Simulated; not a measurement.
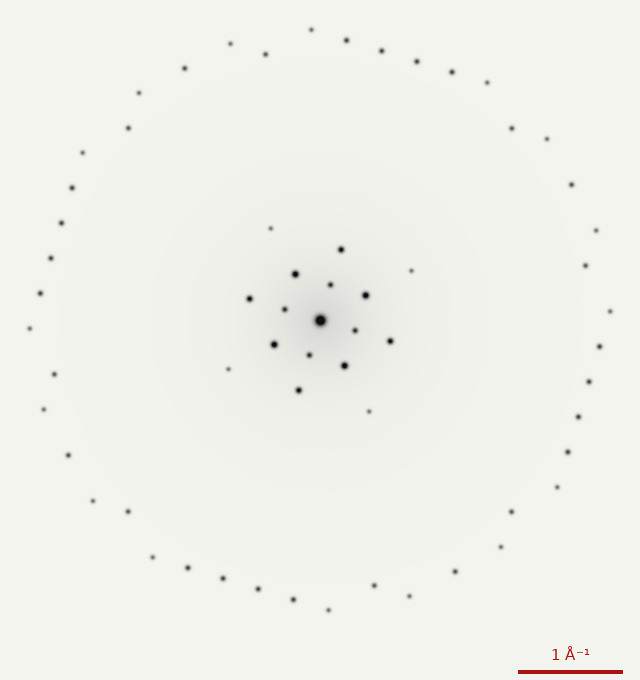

Wide-angle electron diffraction pattern, simulated kinematically at 60 kV (λ = 0.0487 Å, B = 0.2 Å², logarithmic intensity scale). The centre holds the zero-order Laue zone; the ring outside it is the first higher-order Laue zone that is excited.

Q: Measure the ring and find the spacing of the reciprocal-lattice layers along the beam.

A: The ring radius is about 2.7 Å⁻¹, so H ≈ λG²/2 is about 0.18 Å⁻¹, and 1/H, about 5.7 Å, is the shortest lattice translation along the beam.

The crystal is GaAs, space group F-43m (No. 216), a = 5.66 Å, seen along [001]. Structure: a calculation's input that goes back to an entry of the Crystallography Open Database (an earlier step may have relaxed or displaced it).

Q: What symmetry do the zero layer and the whole pattern have?

A: Zero layer: 4mm. With the outer ring, and with Friedel's law holding in this kinematic picture: 4mm.

Run time: the PBEsol single point behind this (2 atoms in its input) took 8.2 s (wall time) on 4 threads (processor not recorded). The program was a development build.
